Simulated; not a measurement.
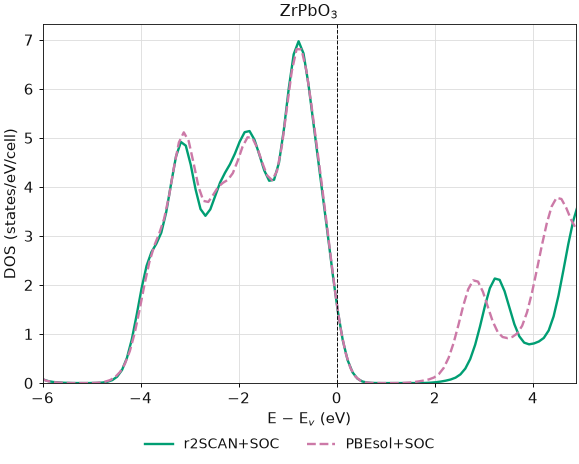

Total densities of states of cubic perovskite-type ZrPbO₃, space group Pm-3m, 5 atoms in the cell (cubic a = 4.209 Å), by two methods on the same cell. The DOS curves are built from the levels of the k mesh with Gaussians 0.55 eV wide, which also blur the band edges; ripples of that width can come from the mesh. Each is counted from its own valence-band top.

Q: How do the methods compare?

A: r2SCAN+SOC gives a gap of 2.36 eV and PBEsol+SOC gives a gap of 1.88 eV.

Settings. r2SCAN+SOC: built-in PAW, spin-orbit coupling, no magnetisation, 6×6×6 k mesh, 500 eV cutoff, Fermi-Dirac smearing of 0.05 eV. PBEsol+SOC: built-in PAW, spin-orbit coupling, no magnetisation, 6×6×6 k mesh, 420 eV cutoff, Fermi-Dirac smearing of 0.05 eV.

Gaps are the smallest over all k points computed. The cell is at −7 GPa in PBEsol+SOC and −6 GPa in r2SCAN+SOC. The PAW data sets were made with another functional. LDA, GGA and most meta-GGA functionals understate gaps. ZrPbO3 is cubic only at high temperature; at room temperature it is distorted.

Wall-clock times with 5 atoms in the input: PBEsol band structure with spin-orbit coupling, 33 s on 2 threads of Arm Neoverse V2; r2SCAN band structure with spin-orbit coupling, 41 s on 2 threads of Intel Xeon Platinum 8259CL (Skylake/Cascade Lake). Each time covers all that its run computed. The hosts were shared, and the program was a development build.
